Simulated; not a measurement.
# WS$_{2}$: what the fields show

Input file:

```
crystal:
  lattice:
    - [3.1877810946, 0.0, 0.0]
    - [-1.5938905473, 2.7606994096, 0.0]
    - [0.0, 0.0, 14.7749679767]
  atoms:
    - { symbol: W, position: [0.3333333333, 0.6666666667, 0.25] }
    - { symbol: W, position: [0.6666666667, 0.3333333333, 0.75] }
    - { symbol: S, position: [0.354326401, 0.6820346588, 0.6436696682] }
    - { symbol: S, position: [0.6666666667, 0.3333333333, 0.1436696682] }
    - { symbol: S, position: [0.3123402656, 0.6512986745, 0.8563303318] }
    - { symbol: S, position: [0.6666666667, 0.3333333333, 0.3563303318] }
basis:
  ecutwfc: 420
kpoints:
  mp_grid: { grid: [12, 12, 2] }
hamiltonian:
  xc: pbe
scf:
  occupations: { method: gaussian, width: 0.05 }
output:
  forces: true
  stress: true
  eigenvalues: true
  write_density: true
  write_potential: true
  elf: true
  volumetric_format: npy
```

Run with:

```sh
dft run input.yaml --threads 2 --pin off --max-ram 5120MiB --backend cpu --events-out ev --progress --plain --runs-dir out
```

Below, planes, directions and counts refer to the conventional cell (a = 3.19 Å, b = 3.19 Å, c = 14.77 Å, α = 90.00°, β = 90.00°, γ = 120.00°).

Space group P1; not relaxed (largest force 0.6 eV/Å).

Theory: DFT PBE, scalar-relativistic, plane waves, PAW.

The density is the valence pseudo-density of a PAW calculation; it isn't the true density close to the nuclei.

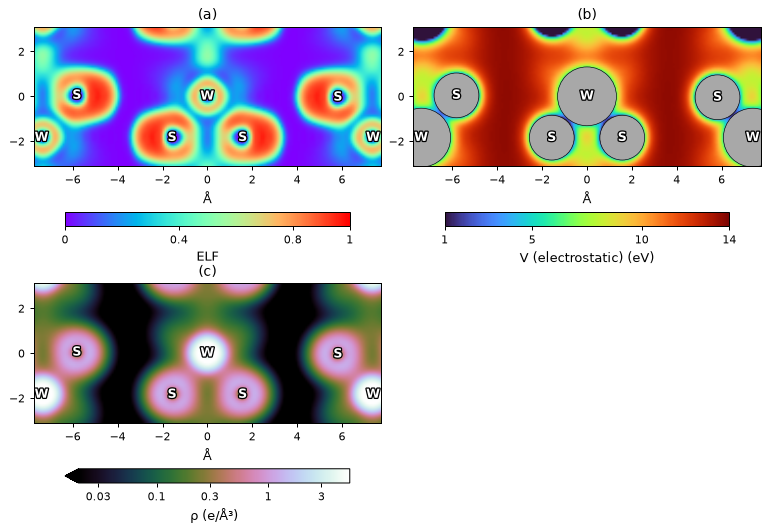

Figure 1. (a) ELF; (b) electrostatic potential (local pseudopotential plus Hartree) felt by an electron; (c) valence electron density on the (110) plane of the conventional cell. Grey discs cover the atomic cores in the potential map.

What do the fields say about this system?

Answer. The plane passes through W and S nuclei. W–S (2.39 Å): ρ at the midpoint is about 0.65 e/Å³; the ELF peaks at about 0.85 in the valence shell of S, 0.8 Å from its nucleus, and is about 0.50 at the midpoint. W–S (2.42 Å): ρ at the midpoint is about 0.62 e/Å³; the ELF peaks at about 0.85 in the valence shell of S, 0.8 Å from its nucleus, and is about 0.50 at the midpoint. W–S (2.45 Å): ρ is about 0.58 e/Å³ halfway; the ELF peaks at about 0.85 in the valence shell of S, 0.8 Å from its nucleus, and is about 0.50 at the midpoint. Between the atoms the lowest density in this plane is 0.003 e/Å³. The features right at W lie inside the PAW spheres, where the map follows smoothed inner orbitals and isn't to be read closely. Outside the cores the potential energy rises away from the atoms and is highest about 2.2 Å from the nearest atoms; its zero is arbitrary.

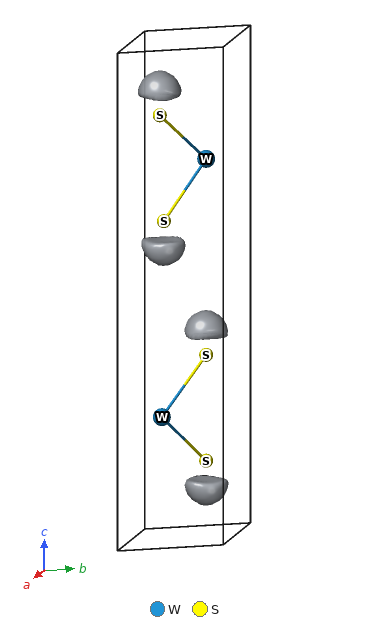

Figure 2. Isosurface of the ELF at 0.9 (grey), seen slightly off an axis. Core shells and regions of very low density are left out. Sticks mark near contacts.

Where are the electrons localised?

Answer. The ELF exceeds this value in four lobes on S, pointing away from the bonds (lone pairs), counted in one cell of 6 atoms. Regions shared between cells count once. Along the contacts the grid gives the following. W–S (2.38 Å): the ELF peaks at about 0.85 in the valence shell of S, 0.8 Å from its nucleus, and is about 0.50 at the midpoint.

Metal or insulator at this level of theory?

Answer. It is gapped, with a Kohn–Sham gap of 1.6 eV at the computed k-points (the band edges may lie off the mesh, which would make the gap smaller).

The PBE single point behind this (6 atoms in its input) took 16 s (wall time) on 2 threads of Intel Xeon 6975P-C (Granite Rapids), with a peak memory of 0.73 GiB. The host was shared, so the time is rough. The program was a development build.
